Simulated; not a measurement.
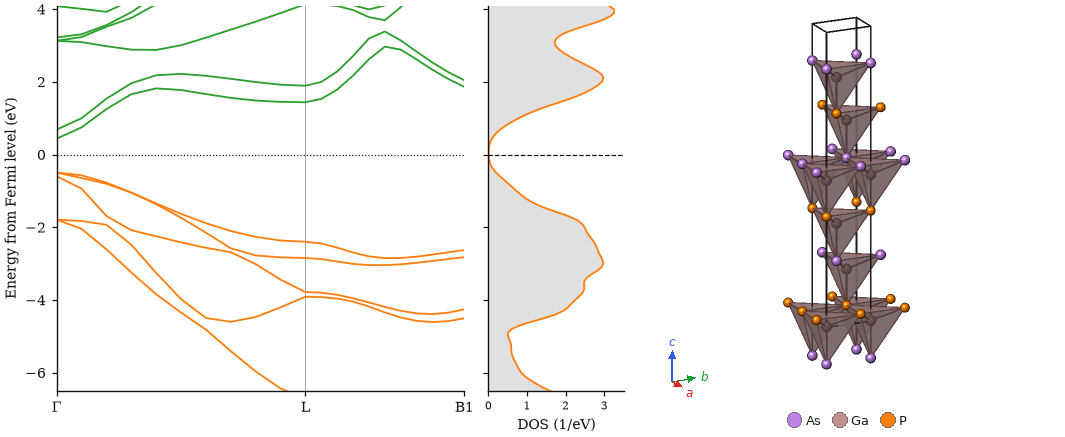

Describe the figure.

Band structure and density of states of Ga₂AsP, space group R3m (No. 160), 4 atoms in the primitive cell (a = 3.930 Å, c = 19.252 Å (hexagonal axes)), beside the structure. Level of theory: PBEsol, all-electron LAPW, no spin polarisation, no spin-orbit coupling, 8×8×8 k mesh, Fermi-Dirac smearing of 0.05 eV. Energies are counted from the Fermi level. The DOS curve is built from the levels of the k mesh with Gaussians 0.55 eV wide, which also blur the band edges; ripples of that width can come from the mesh.

The bands leave a gap. The gap along this path is 0.93 eV and direct: both edges lie at Γ. Two bands meet at the valence-band top at Γ: it is doubly degenerate (spin aside). The next level lies only 0.10 eV lower. The top valence band spans 2.4 eV and the lowest conduction band 2.5 eV. The direct gaps are 3.84 eV at L, 4.49 eV at B1 and 0.93 eV at Γ.

Spin-orbit coupling is left out, which matters for As. LDA, GGA and most meta-GGA functionals understate gaps. The cell comes from a database of computed structures, and whether it is the stable form of this composition wasn't checked. In reduced coordinates of the cell that was run, L is (0.5, 0, 0) and B1 is (0.5, 0.188, −0.188).

Cost: the PBEsol band structure behind this (4 atoms in its input) took 68 s of wall time on 2 threads of Arm Neoverse V2, with a peak memory of 0.69 GiB. Launch command: `dft run input.yaml --threads 2 --pin off --max-ram 8192MiB --backend cpu --events-out ev --progress --plain --runs-dir out`. The host was shared with other jobs. The program was a development build.
